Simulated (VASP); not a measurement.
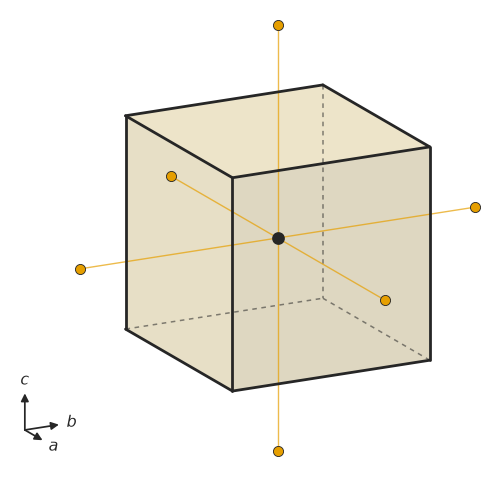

For ZrO₂, the end point of a relaxation with VASP Kohn-Sham DFT of a periodic cell, BLYP with D4, VASP PAW PBE potentials, recommended (VASP): the Wigner–Seitz cell of the crystal's lattice, with lines to the lattice points that define its faces. All values are computed from the atomic coordinates in the standard setting (tolerance 0.002 Å).

a = 5.321 Å, b = 5.099 Å, c = 5.129 Å, α = 90.00°, β = 90.00°, γ = 90.00°; lattice centring P.

What is the cell's combinatorial type?

A parallelepiped: 6 faces (6 with 4 edges), 12 edges, 8 vertices. Its volume is that of the primitive cell, 139.2 Å³.

Which lattice vectors do the faces bisect?

```json
{"example": "b", "length (Å)": "5.10", "faces": "2", "edges of each": "4", "area (Å²)": "27.3"}
{"example": "c", "length (Å)": "5.13", "faces": "2", "edges of each": "4", "area (Å²)": "27.1"}
{"example": "a", "length (Å)": "5.32", "faces": "2", "edges of each": "4", "area (Å²)": "26.2"}
```

The BLYP+D4 cell relaxation behind this (12 atoms in its input) took 27 min on one MPI rank of Intel Xeon 6975P-C (Granite Rapids). The command was `mpirun -np 1 vasp_std > vasp.out`. The host was shared, so the time is rough.
